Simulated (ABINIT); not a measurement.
**Geometry relaxation of HfB₂ (part 3 of 3)**

Continued. System: HfB₂ (P6/mmm, 3 atoms in the cell). Method: Kohn-Sham DFT of a periodic cell, PBEsol, JTH PAW PBE v2.0, no spin polarisation (ABINIT 10.8.3); cutoff 517.02 eV, 10×10×8 k-mesh, fermi-dirac of 0.05 eV. The structure derives from an entry of the Crystallography Open Database.

Geometry of the input (Å; fractional positions):
```
3.1400  0.0000  0.0000
-1.5700  2.7193  0.0000
0.0000  0.0000  3.4800
Hf 0.0000  0.0000  0.0000
B  0.6667  0.3333  0.5000
B  0.3333  0.6667  0.5000
```

Trajectory as extended XYZ (Å, eV, eV/Å), 5 frames, from step=0 to step=4:
```
3
Lattice="3.1400 0.0000 0.0000 -1.5700 2.7193 0.0000 0.0000 0.0000 3.4800" Properties=species:S:1:pos:R:3:forces:R:3 step=0 energy=-1521.53902
Hf    0.0000    0.0000    0.0000    0.0000   0.0000   0.0000
B     1.5700    0.9064    1.7400    0.0000   0.0000   0.0000
B     0.0000    1.8129    1.7400    0.0000   0.0000   0.0000
3
Lattice="3.1279 0.0000 0.0000 -1.5640 2.7088 0.0000 0.0000 0.0000 3.4649" Properties=species:S:1:pos:R:3:forces:R:3 step=1 energy=-1521.54444
Hf    0.0000    0.0000    0.0000    0.0000   0.0000   0.0000
B     1.5640    0.9030    1.7324    0.0000   0.0000   0.0000
B     0.0000    1.8059    1.7324    0.0000   0.0000   0.0000
3
Lattice="3.1252 0.0000 0.0000 -1.5626 2.7065 0.0000 0.0000 0.0000 3.4590" Properties=species:S:1:pos:R:3:forces:R:3 step=2 energy=-1521.54477
Hf    0.0000    0.0000    0.0000    0.0000   0.0000   0.0000
B     1.5626    0.9022    1.7295    0.0000   0.0000   0.0000
B     0.0000    1.8043    1.7295    0.0000   0.0000   0.0000
3
Lattice="3.1256 0.0000 0.0000 -1.5628 2.7069 0.0000 0.0000 0.0000 3.4577" Properties=species:S:1:pos:R:3:forces:R:3 step=3 energy=-1521.54480
Hf    0.0000    0.0000    0.0000    0.0000   0.0000   0.0000
B     1.5628    0.9023    1.7289    0.0000   0.0000   0.0000
B     0.0000    1.8046    1.7289    0.0000   0.0000   0.0000
3
Lattice="3.1264 0.0000 0.0000 -1.5632 2.7075 0.0000 0.0000 0.0000 3.4563" Properties=species:S:1:pos:R:3:forces:R:3 step=4 energy=-1521.54480
Hf    0.0000    0.0000    0.0000    0.0000   0.0000   0.0000
B     1.5632    0.9025    1.7282    0.0000   0.0000   0.0000
B     0.0000    1.8050    1.7282    0.0000   0.0000   0.0000
```

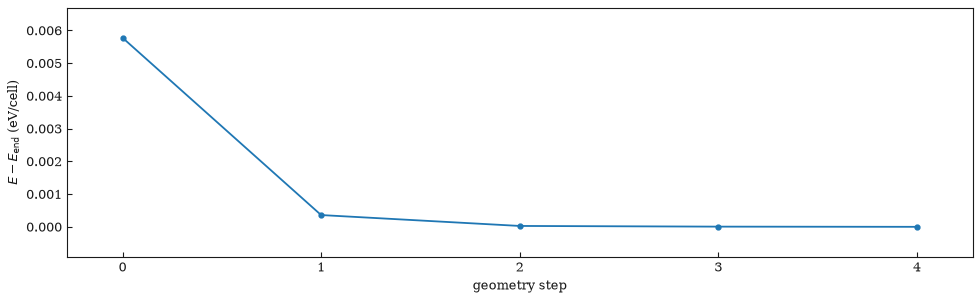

Fig. 1: Progress of the relaxation, step by step (steps are counted from 0).

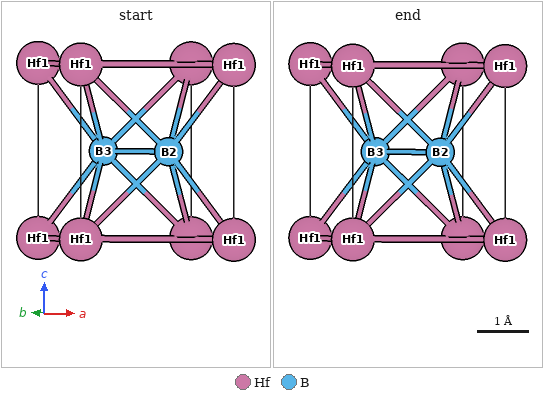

Fig. 2: Before (left) and after (right) the relaxation, at one scale (ball-and-stick view of the cell of the calculation, seen at an oblique angle). No atom moves by more than 0.005 Å relative to the cell. The volume changes by −1.5 %, with a = b 3.140 → 3.126 Å (−0.4 %), c 3.480 → 3.456 Å (−0.7 %). Distances before and after: Hf1–B2 2.513 → 2.499 Å, Hf1–Hf1 3.140 → 3.126 Å, B2–B3 1.813 → 1.805 Å. The space group stays P6/mmm (No. 191). Over 4 geometry steps the energy falls by 5.8 meV per cell of the calculation. All forces vanish by symmetry, so only the cell relaxes. (Atoms are counted from 1 in the order of the input.)

Command: `abinit run.abi > log 2>&1`.
